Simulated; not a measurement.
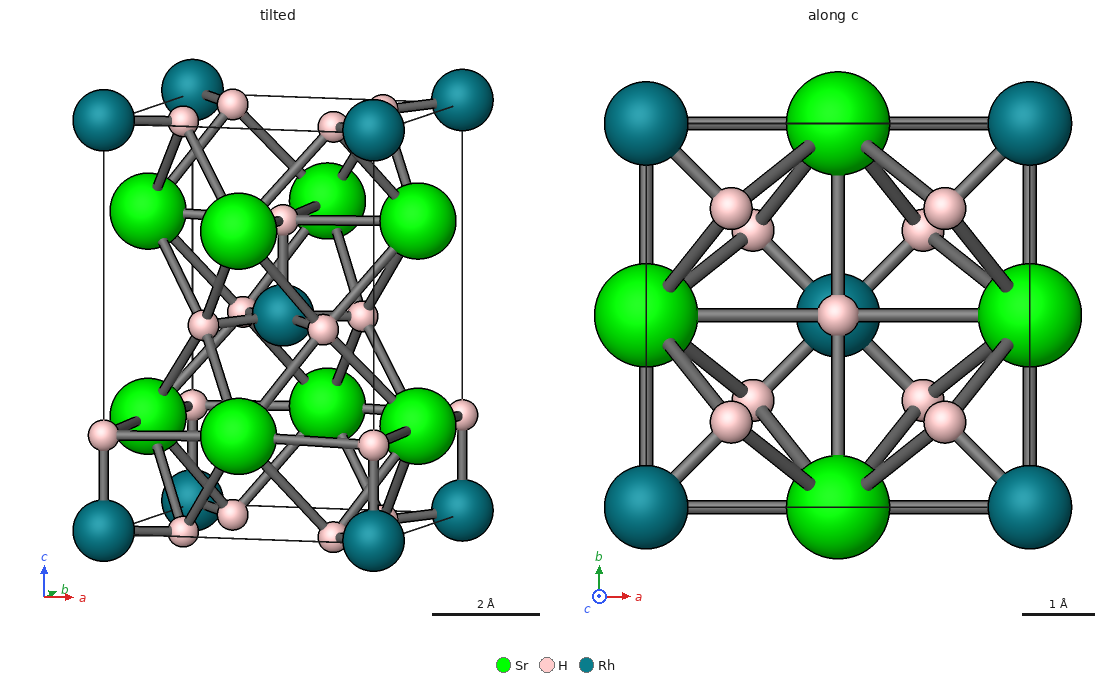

View slightly off an axis and along the c axis, drawn as a ball-and-stick model. The frame is the conventional unit cell; atoms at its boundary are shown with their periodic copies.

Sr₂H₅Rh, space group I4mm (No. 107), a = 5.331 Å, b = 5.331 Å, c = 7.748 Å, α = 90.00°, β = 90.00°, γ = 90.00°. Source of the structure: a structure listed in the Materials Project. Earlier steps of the study, as a rule a relaxation of our own, may have changed the cell and positions, so they can lie some per cent off the listed ones. An electronic-structure calculation with the program was run on it.

This one geometry was computed with an electronic-structure code (DFT, plane waves, PAW) at five levels of theory: r2SCAN, PBE, PBE0, PBE with spin-orbit coupling and HSE06. It was relaxed beforehand with r2SCAN.

Question: How does the band gap change with the level of theory?

Answer: PBE with spin-orbit coupling: a gap of 0.59 eV, indirect; PBE: a gap of 0.60 eV, indirect; r2SCAN: a gap of 0.76 eV, indirect; HSE06: a gap of 1.12 eV, indirect; PBE0: a gap of 1.79 eV, indirect.

Question: Collect the results in a table.

Answer:
| level | cutoff (eV) | k-mesh of the run's cell | gap (eV) | pressure (GPa) |
| --- | --- | --- | --- | --- |
| r2SCAN | 500 | 8×8×8 | 0.76 | 0.0 |
| PBE | 420 | 8×8×8 | 0.60 | 1.0 |
| PBE0 | 420 | 4×4×4 | 1.79 | 0.0 |
| PBE with spin-orbit coupling | 420 | 8×8×8 | 0.59 | 1.0 |
| HSE06 | 420 | 4×4×4 | 1.12 | -0.1 |

Gaps are taken on the k-mesh, the band path or extra points of each run.

Cost: 5 timed runs behind this (inputs of 8 atoms) took 2.7 to 28 s of wall time each (median 12 s), on 4 threads of AMD EPYC 9R45 (Zen 5). Of these: PBE band structure, 2.7 s; r2SCAN single point, 3.9 s; HSE06 single point, 27 s; PBE0 single point, 28 s. The times give a sense of scale, and aren't a controlled comparison. The hosts were shared with other jobs. The program was a development build.
